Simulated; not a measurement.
Given this structure:

```yaml
crystal:
  lattice:
    - [2.75705, 0.00000, 0.00000]
    - [-0.91902, 2.59937, 0.00000]
    - [0.00000, 0.00000, 24.00448]
  atoms:
    - { symbol: W, position: [0.50000, 0.50000, 0.31244] }
    - { symbol: W, position: [0.00000, 0.00000, 0.40622] }
    - { symbol: W, position: [0.50000, 0.50000, 0.50000] }
    - { symbol: W, position: [0.00000, 0.00000, 0.59378] }
    - { symbol: W, position: [0.50000, 0.50000, 0.68756] }
```

Q: Work out the structure from the coordinates.

A: The element is tungsten. The cell holds five atoms. W takes three kinds of site: two a cell with six W at 2.76 Å; two a cell with eight W in a cubic arrangement at 2.76 Å; one a cell with eight W in a cubic arrangement at 2.76 Å. Some metal-metal contacts may not be counted. The contacts within bonding distance build W layers parallel to (001).

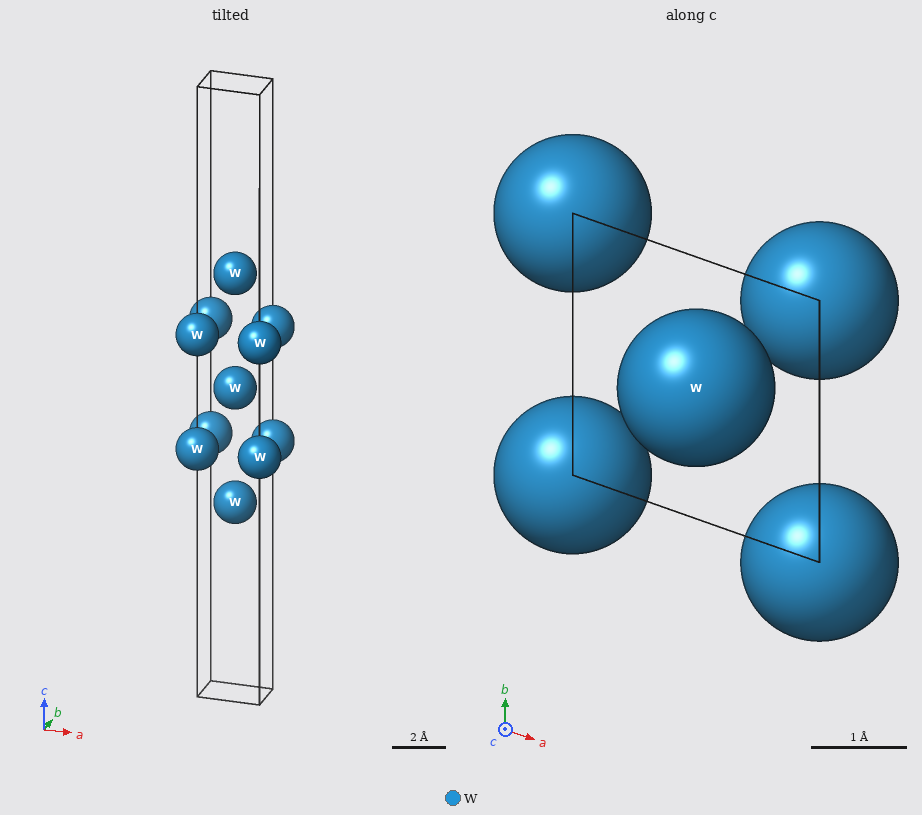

This spheres-only model is shown slightly off an axis and along the c axis. The lines enclose the simulation cell; boundary atoms appear with their images.

The structure comes from a structure based on an entry of the Materials Project, from which, or from its relaxed cell, a slab was cut. Earlier steps of the study may have refined or changed the cell and positions. The program was used for an electronic-structure calculation on it.

At this level of theory the cell isn't at rest (forces up to 0.6 eV/Å), so its distances can differ from those at equilibrium, the more so the softer the solid.

Cost: a run of the PBE single point behind this (5 atoms in its input) needed 8.9 s of wall time on 4 threads of Arm Neoverse V1, with a peak memory of 0.57 GiB. Command: `dft run input.yaml --threads 4 --pin off --max-ram 8192MiB --backend cpu --events-out ev --progress --plain --runs-dir out`. The host was shared, so the time is rough. The program was a development build.
